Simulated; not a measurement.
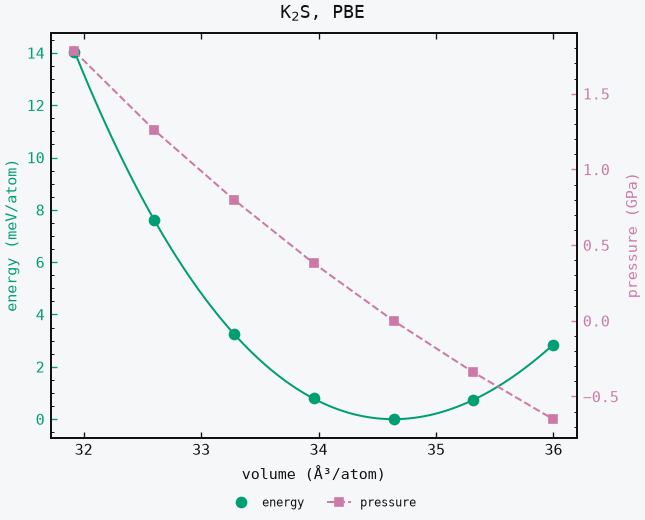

The figure shows the energy and pressure against volume for K₂S, space group Fm-3m (No. 225).

The given structure:
```cif
data_structure
_symmetry_space_group_name_H-M 'P 1'
_symmetry_Int_Tables_number 1
_cell_length_a 5.2424
_cell_length_b 5.2424
_cell_length_c 5.2424
_cell_angle_alpha 60.000
_cell_angle_beta 60.000
_cell_angle_gamma 60.000
_cell_volume 101.88
loop_
_atom_site_label
_atom_site_type_symbol
_atom_site_fract_x
_atom_site_fract_y
_atom_site_fract_z
_atom_site_occupancy
K1 K 0.25000 0.25000 0.25000 1
K2 K 0.75000 0.75000 0.75000 1
S1 S 0.00000 0.00000 0.00000 1
```

Calculation: all-electron LAPW DFT, no spin polarisation; energies at scaled volumes of the given cell, shape and fractions fixed, counted from the fit's minimum, third-order Birch-Murnaghan fit. Level: PBE.

k mesh 6×6×6; occupations Fermi–Dirac; smearing width 0.05 eV; potentials all electron LAPW, scalar relativistic; program settings basis error eV/atom 0.001.

How stiff is the solid, and where is its volume at rest?

A third-order Birch–Murnaghan fit gives V0 = 34.64 Å³/atom, B0 = 18.3 GPa and B′ = 4.3.

What does the pressure do across the range?

It falls from 1.78 GPa at volume 31.92 Å³/atom to −0.65 GPa at 36.00 Å³/atom, and changes sign near 34.64 Å³/atom.

The computed values:

| volume (Å³/atom) | energy (meV/atom) | pressure (GPa) |
| --- | --- | --- |
| 31.92 | 14.05 | 1.78 |
| 32.60 | 7.61 | 1.26 |
| 33.28 | 3.26 | 0.80 |
| 33.96 | 0.79 | 0.38 |
| 34.64 | 0.00 | 0.00 |
| 35.32 | 0.74 | −0.34 |
| 36.00 | 2.84 | −0.65 |

Run time: the PBE equation of state behind this (3 atoms in its input) needed 11 s of wall time on 2 threads of Arm Neoverse V2. The host was shared, so the time is rough. The program was a development build.
